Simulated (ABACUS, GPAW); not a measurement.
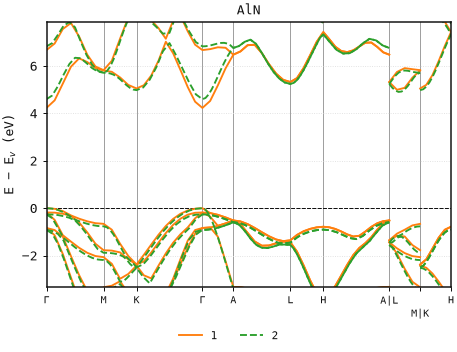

Band structures of wurtzite AlN, space group P6_3mc (No. 186), 4 atoms in the cell (a = 3.113 Å, c = 4.981 Å (hexagonal axes)), by two programs with one functional on the same cell. Each is counted from its own valence-band top.

**Which curve is which? The runs: PBE (GPAW), PBE (ABACUS LCAO).**

1 is PBE (GPAW); 2 is PBE (ABACUS LCAO). PBE (GPAW) gives a gap of 4.23 eV along the path and PBE (ABACUS LCAO) gives a gap of 4.60 eV along the path.

Settings. PBE (GPAW): PAW data sets generated in the run's folder for this functional, no spin polarisation, no spin-orbit coupling, 7×7×4 k mesh, 800 eV cutoff, Fermi-Dirac smearing of 0.05 eV (GPAW 26.7.0). PBE (ABACUS LCAO): PseudoDojo NC SR 0.5 PBE stringent, DZP LCAO (the cutoffs set its grid) basis, no spin polarisation, no spin-orbit coupling, Fermi-Dirac smearing of 0.05 eV (ABACUS 3.10.1).

LDA, GGA and most meta-GGA functionals understate gaps. PBE (ABACUS LCAO): the atomic orbitals were generated for these runs and aren't a published set. PBE (ABACUS LCAO): the density is read from an earlier self-consistent run, whose mesh may be coarse. PBE (ABACUS LCAO): the basis of atomic orbitals isn't converged, which shifts gaps and empty levels. The cell is at 5 GPa in PBE.

Wall time with 4 atoms in the input: PBE band structure in GPAW, 42 s on one thread of Intel Xeon Platinum 8375C (Ice Lake). The hosts were shared with other jobs, which can slow a run.
